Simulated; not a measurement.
**ZrPbO₃: density, localisation and related maps**

```xyz
5
Lattice="4.2089 0.0000 0.0000 0.0000 4.2089 0.0000 0.0000 0.0000 4.2089" Properties=species:S:1:pos:R:3 pbc="T T T"
Pb    2.1045    2.1045    2.1045
Zr    0.0000    0.0000    0.0000
O     0.0000    2.1045    0.0000
O     0.0000    0.0000    2.1045
O     2.1045    0.0000    0.0000
```

Space group Pm-3m; a cell that goes back to a database of computed crystals (as listed there, or changed since), not necessarily the ambient phase; computed pressure about −7 GPa in this cell.

Computed with an electronic-structure code, Kohn-Sham DFT of a periodic cell, HSE06, built-in PAW.

The density is the valence pseudo-density of a PAW calculation; it isn't the true density close to the nuclei.

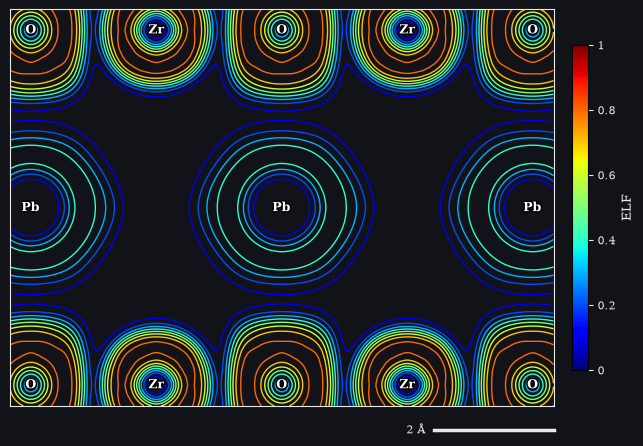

Figure 1. Electron localisation function on the (011) plane of the conventional cell.

Q: What do the fields say about this system?

A:
- The section cuts through Pb, Zr and O sites.
- Zr–O (2.10 Å): the ELF peaks at about 0.85 in the valence shell of O, 0.6 Å from its nucleus, and drops to about 0.20 between the two atoms; no shared electron pair shows on this line.
- Pb–O (2.98 Å): the ELF is about 0.10 at the midpoint; no localised pair shows between them.
- The features right at Zr lie inside the PAW spheres, where the map follows smoothed inner orbitals and isn't to be read closely.

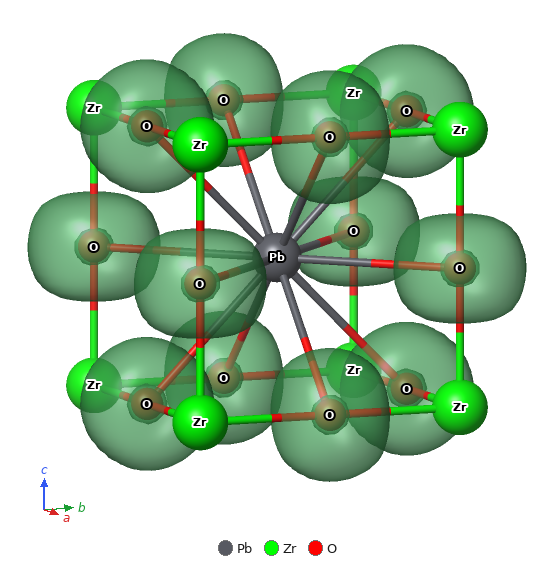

Figure 2. Isosurface of the electron localisation function at 0.6 (green), seen slightly off an axis. Core shells and regions of very low density are left out. Sticks mark near contacts.

Q: Where are the electrons localised?

A: At this value the surface marks out three regions wrapped around O (the valence shell of each), counted in one cell of 5 atoms. Any copies at cell faces, edges or corners count once.

Q: Does the calculation give a band gap?

A: It is gapped, with a Kohn–Sham gap of 3.5 eV at the computed k-points, an upper bound to the gap of this method.

The HSE06 single point behind this (5 atoms in its input) needed 21 s of wall time on one NVIDIA H100 GPU, with 2 threads of AMD EPYC 7R13 (Zen 3). The host was shared, so the time is rough. The program was a development build.
